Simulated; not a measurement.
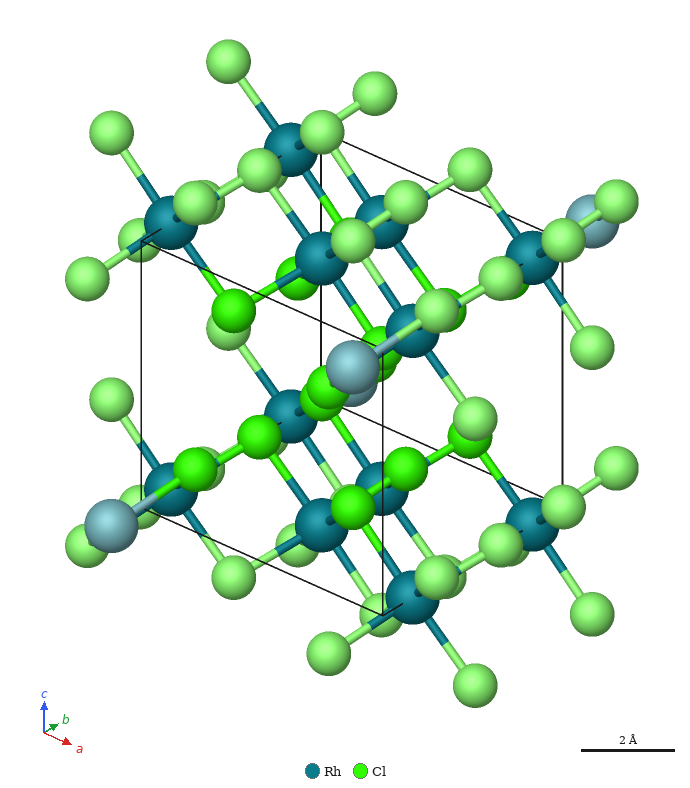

Structure drawing (ball-and-stick), viewed slightly off an axis. The wireframe shows the conventional unit cell. Periodic images bonded to atoms of the box are shown as well, in fainter colours.

RhCl$_{3}$, space group C2/m (No. 12), a = 5.962 Å, b = 10.329 Å, c = 5.976 Å, α = 90.00°, β = 108.31°, γ = 90.00°. Origin of the cell: a structure listed in the Materials Project. Earlier steps of the study, as a rule a relaxation of our own, may have changed the cell and positions, so they can lie some per cent off the listed ones. It was run through an electronic-structure code as a DFT input.

This one geometry was computed with an electronic-structure code (DFT, plane waves, PAW) at five levels of theory: PBE, HSE06, PBE with spin-orbit coupling, r2SCAN and PBE0.

Question: Which level gives the highest pressure at this volume, and what does that say about its equilibrium volume?

Answer: Highest: PBE (2.4 GPa) and PBE with spin-orbit coupling (2.5 GPa), which points to the largest equilibrium volume. Lowest, with the smallest volume: HSE06 (0.3 GPa) and PBE0 (0.3 GPa). Levels within 0.5 GPa of each other can't be told apart.

Question: How does the band gap change with the level of theory?

Answer: PBE with spin-orbit coupling: a gap of 1.44 eV, indirect; PBE: a gap of 1.46 eV, indirect; r2SCAN: a gap of 1.80 eV, indirect; HSE06: a gap of 3.08 eV, indirect; PBE0: a gap of 3.84 eV, indirect.

Question: Collect the results in a table.

Answer:
| level | cutoff (eV) | k-mesh of the run's cell | gap (eV) | pressure (GPa) |
| --- | --- | --- | --- | --- |
| PBE | 420 | 6×6×4 | 1.46 | 2.4 |
| HSE06 | 420 | 4×4×4 | 3.08 | 0.3 |
| PBE with spin-orbit coupling | 420 | 6×6×4 | 1.44 | 2.5 |
| r2SCAN | 500 | 6×6×4 | 1.80 | 1.0 |
| PBE0 | 420 | 4×4×4 | 3.84 | 0.3 |

Gaps are taken on the k-mesh, the band path or extra points of each run.

Time and hardware: 5 timed runs behind this (inputs of 8 atoms) took 11 s to 4.1 min of wall time each (median 59 s), on 4 threads of Intel Xeon Platinum 8375C (Ice Lake). Among them: PBE band structure, 11 s; r2SCAN single point, 16 s; PBE0 single point, 4 min; HSE06 single point, 4.1 min. Launch command: `dft run input.yaml --threads 4 --pin off --max-ram 5529MiB --backend cpu --events-out ev --progress --plain --runs-dir out`. This isn't a like-for-like benchmark. The hosts were shared with other jobs. The program was a development build.
